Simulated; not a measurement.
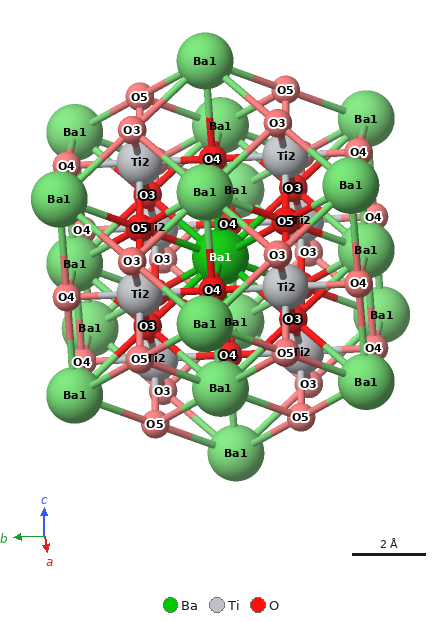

Figure 1. The input geometry of run 1 (ball-and-stick view of the cell of the calculation, seen at an oblique angle; neighbours outside the cell are drawn fainter; atoms are numbered from 1 in the order of the input).

**BaTiO$_{3}$: a changed input and its effect**

System: BaTiO$_{3}$ (Pm-3m, 5 atoms in the cell).
Method of run 1: DFT PBE, scalar-relativistic, plane waves, PAW, no spin polarisation.

The structure derives from an entry of the Crystallography Open Database. Text and figures count atoms from 1; the logs count them from 0 in places.

## The input, run 1
```yaml
crystal:
  lattice:
    - [4.0192481781, 0.0, 0.0]
    - [0.0, 4.0192481781, 0.0]
    - [0.0, 0.0, 4.0192481781]
  atoms:
    - { symbol: Ba, position: [0.5, 0.5, 0.5] }
    - { symbol: Ti, position: [0.0, 0.0, 0.0] }
    - { symbol: O, position: [0.5, 0.0, 0.0] }
    - { symbol: O, position: [0.0, 0.5, 0.0] }
    - { symbol: O, position: [0.0, 0.0, 0.5] }
basis:
  ecutwfc: 420
kpoints:
  mp_grid: { grid: [8, 8, 8] }
  band_path:
    path: [[0.0, 0.0, 0.0], [0.0, 0.5, 0.0], [0.5, 0.5, 0.0], [0.5, 0.5, 0.5]]
    npoints: 1
hamiltonian:
  xc: pbe
scf:
  occupations: { method: gaussian, width: 0.02 }
  n_extra_bands: 5
output:
  forces: true
  stress: true
  eigenvalues: true
```

Command:
```bash
dft run input.yaml --threads 2 --pin off --max-ram 5120MiB --backend cpu --events-out ev --progress --plain --runs-dir out
```

Hardware: 2 threads of Intel Xeon @ 2.70GHz, 189 GiB of memory available, shared host.

## Output, shortened to warnings, some set-up lines, iterations and results (run 1)
```
Basis set: ecut = 420 eV, 1309 PW (Γ), exchange–correlation on 54×54×54 points (8 copies of the dense FFT grid, shifted against one another)
Symmetry: 48 space group operations
k-points: 35 of 512
Initial density: superposition of atomic densities (neutral atoms: chi_scale 0, normalization atom), corrected by the library's trained network
[...]
SCF iter   1: F=—  HF=-10159.565233 eV  |F-HF|=—  |Δ(HF+E_count)|=         —  Δρ=1.58e-3  dr2=8.78e-4  ethr=1.77e-3  ⟨swp⟩=6.4  Hψ=4401  notcnv=0
SCF iter   2: F=—  HF=-10159.565521 eV  |F-HF|=—  |Δ(HF+E_count)|=   2.88e-4  Δρ=7.59e-4  dr2=2.12e-4  ethr=2.19e-6  ⟨swp⟩=2.0  Hψ=1839  notcnv=0  defer=10
SCF iter   3: F=—  HF=-10159.565655 eV  |F-HF|=—  |Δ(HF+E_count)|=   1.34e-4  Δρ=1.08e-4  dr2=1.32e-5  ethr=5.31e-7  ⟨swp⟩=2.8  Hψ=1367  notcnv=0  defer=14
SCF iter   4: F=—  HF=-10159.566444 eV  |F-HF|=—  |Δ(HF+E_count)|=   7.89e-4  Δρ=4.41e-5  dr2=9.33e-7  ethr=3.31e-8  ⟨swp⟩=2.0  Hψ=1501  notcnv=0  defer=14
SCF iter   5: F=-10159.566444 eV  HF=-10159.566444 eV  |F-HF|=1.13e-8  |Δ(HF+E_count)|=   1.01e-7  Δρ=8.55e-6  dr2=3.84e-8  ethr=2.33e-9  ⟨swp⟩=2.1  Hψ=1397  notcnv=0  …
SCF iter   6: F=-10159.566444 eV  HF=-10159.566444 eV  |F-HF|=3.00e-10  |Δ(HF+E_count)|=   3.92e-9  Δρ=3.73e-6  dr2=4.52e-9  ethr=9.59e-11  ⟨swp⟩=6.8  Hψ=4133  notcnv=0
SCF 1 converged in 6 iterations: F = -10159.566444 eV  dr2 = 4.52e-9
NSCF: frozen V_eff on 4 k-points
SCF converged after 6 iterations
Free energy (F): -10159.566444 eV
Harris-Foulkes:  -10159.566444 eV  (|F-HF|=3.00e-10)
Internal energy: -10159.566444 eV  (E = F + TS)
E sigma→0 (E₀):  -10159.566444 eV
Fermi energy:    11.019550 eV
--- Per-component energies (eV) ---
  E_band       = -147.416753
  E_kinetic    = 968.483452
  E_local      = -2108.762296  (includes V_loc(G=0)·N_el)
  E_nonlocal   = 203.315766
  E_hartree    = 821.861969
  E_xc         = -491.133782
  E_vxc        = -545.683852  (∫ρ·V_xc dr)
  E_paw        = -6744.222690  (= ΣΔE_a)
  E_vpaw       = -308.502470  (= ΣTr[D̂ρ^β])
  E_aug_tail   = 0.007357  (compensation charges beyond the density's cutoff)
  E_ewald      = -2809.116220
  E_smearing   = -0.000000  (= −TS)
  E_closure    = -0.000000  (closes the sum)
  Σ components = -10159.566444   (vs F -10159.566444, Δ=0.00e0)
--- Forces (eV/Å), atoms counted from 1 ---
  atom   1  Ba    -0.00000000    -0.00000000    -0.00000000
  atom   2  Ti    -0.00000000    -0.00000000     0.00000000
  atom   3  O     -0.00000000    -0.00000000     0.00000000
  atom   4  O      0.00000000    -0.00000000     0.00000000
  atom   5  O      0.00000000     0.00000000    -0.00000000
  max |Σ_I F_I| component: 1.30e-29 eV/Å
--- Stress (GPa, compression-positive) ---
        0.002276       0.000000      -0.000000
        0.000000       0.002276       0.000000
       -0.000000       0.000000       0.002276
  P = ⅓ Tr σ = 0.0023 GPa (0.023 kbar)
```

For run 2 the input was changed thus:
```diff
-  ecutwfc: 420
+  ecutwfc: 500
-  xc: pbe
+  xc: r2scan
+  write_density: true
+  write_potential: true
+  elf: true
+  volumetric_format: npy
```

What does this change do to the results?

The total energies belong to different methods, so their difference says nothing on which is more stable or more accurate. The gap on the mesh goes from 1.78 to 2.13 eV. The pressure goes from 0.00 to −3.27 GPa. The functional changes from PBE to r2SCAN. The SCF takes 7 iterations against 6. The plane waves at Γ go from 1309 to 1647. On the same kind of shared host run 2 took about 2.7 times as long.

## Output, shortened to warnings, some set-up lines, iterations and results (run 2)
```
Basis set: ecut = 500 eV, 1647 PW (Γ), exchange–correlation on 120×120×120 points (64 copies of the dense FFT grid, shifted against one another)
Symmetry: 48 space group operations
k-points: 35 of 512
Initial density: superposition of atomic densities (neutral atoms: chi_scale 0, normalization atom), corrected by the library's trained network
[...]
SCF iter   1: F=—  HF=-10183.692004 eV  |F-HF|=—  |Δ(HF+E_count)|=         —  Δρ=2.20e-2  dr2=3.99e-1  dr2_τ=2.35e-1  ethr=1.77e-3  ⟨swp⟩=6.4  Hψ=4471  notcnv=0
SCF iter   2: F=—  HF=-10183.789710 eV  |F-HF|=—  |Δ(HF+E_count)|=   9.77e-2  Δρ=1.17e-2  dr2=5.56e-2  dr2_τ=2.20e-2  ethr=9.97e-4  ⟨swp⟩=3.4  Hψ=1912  notcnv=0  defer=35
SCF iter   3: F=—  HF=-10183.782254 eV  |F-HF|=—  |Δ(HF+E_count)|=   7.46e-3  Δρ=3.68e-3  dr2=6.03e-3  dr2_τ=4.36e-4  ethr=1.39e-4  ⟨swp⟩=2.1  Hψ=1308  notcnv=0  defer=35
SCF iter   4: F=—  HF=-10183.781423 eV  |F-HF|=—  |Δ(HF+E_count)|=   8.32e-4  Δρ=1.56e-3  dr2=1.14e-3  dr2_τ=1.78e-4  ethr=1.51e-5  ⟨swp⟩=2.0  Hψ=1529  notcnv=0  defer=35
SCF iter   5: F=—  HF=-10183.781262 eV  |F-HF|=—  |Δ(HF+E_count)|=   1.61e-4  Δρ=3.32e-4  dr2=5.56e-5  dr2_τ=4.52e-6  ethr=2.84e-6  ⟨swp⟩=2.6  Hψ=1274  notcnv=0  defer=35
SCF iter   6: F=—  HF=-10183.781263 eV  |F-HF|=—  |Δ(HF+E_count)|=   9.65e-7  Δρ=7.96e-5  dr2=4.93e-6  dr2_τ=2.97e-7  ethr=1.39e-7  ⟨swp⟩=2.7  Hψ=1496  notcnv=0  defer=35
SCF iter   7: F=-10183.781262 eV  HF=-10183.781262 eV  |F-HF|=5.17e-9  |Δ(HF+E_count)|=   4.36e-7  Δρ=7.72e-6  dr2=3.14e-8  dr2_τ=9.25e-9  ethr=2.50e-10  ⟨swp⟩=11.4  Hψ=6711  …
SCF 1 converged in 7 iterations: F = -10183.781262 eV  dr2 = 3.14e-8
NSCF: frozen V_eff on 4 k-points
SCF converged after 7 iterations
Free energy (F): -10183.781262 eV
Harris-Foulkes:  -10183.781262 eV  (|F-HF|=5.17e-9)
Internal energy: -10183.781262 eV  (E = F + TS)
E sigma→0 (E₀):  -10183.781262 eV
Fermi energy:    10.879670 eV
--- Per-component energies (eV) ---
  E_band       = -181.428629
  E_kinetic    = 971.755613
  E_local      = -2106.525570  (includes V_loc(G=0)·N_el)
  E_nonlocal   = 199.166330
  E_hartree    = 820.652254
  E_xc         = -474.900458
  E_vxc        = -603.640020  (∫ρ·V_xc dr)
  E_paw        = -6784.537538  (= ΣΔE_a)
  E_vpaw       = -320.241052  (= ΣTr[D̂ρ^β])
  E_aug_tail   = 0.003189  (compensation charges beyond the density's cutoff)
  E_vtau       = 36.749983  (kinetic-family band-sum trace: ∫τ·v_τ [+ j·A + Jᵃ·Aᵃ] dr)
  E_ewald      = -2809.116220
  E_core_change = -0.278864  (= ΣΔE_core)
  E_smearing   = -0.000000  (= −TS)
  E_closure    = -0.000000  (closes the sum)
  Σ components = -10183.781262   (vs F -10183.781262, Δ=0.00e0)
--- Forces (eV/Å), atoms counted from 1 ---
  atom   1  Ba     0.00000000    -0.00000000     0.00000000
  atom   2  Ti    -0.00000000    -0.00000000     0.00000000
  atom   3  O      0.00000000    -0.00000000     0.00000000
  atom   4  O      0.00000000    -0.00000000     0.00000000
  atom   5  O      0.00000000    -0.00000000     0.00000000
  max |Σ_I F_I| component: 2.24e-29 eV/Å
--- Stress (GPa, compression-positive) ---
       -3.272232       0.000000       0.000000
        0.000000      -3.272232      -0.000000
        0.000000       0.000000      -3.272232
  P = ⅓ Tr σ = -3.2722 GPa (-32.722 kbar)
```

## The two runs side by side

```csv
quantity,run 1,run 2
outcome,converged,converged
free energy per atom (eV),−2031.9133,−2036.7563
gap on the mesh (eV),1.78,2.13
pressure (GPa),0.00,−3.27
largest force (eV/Å),0.000,0.000
SCF iterations,6,7
irreducible k-points,35,35
plane waves at Γ,1309,1647
wall time (shared host),3.1 s,8.5 s
```
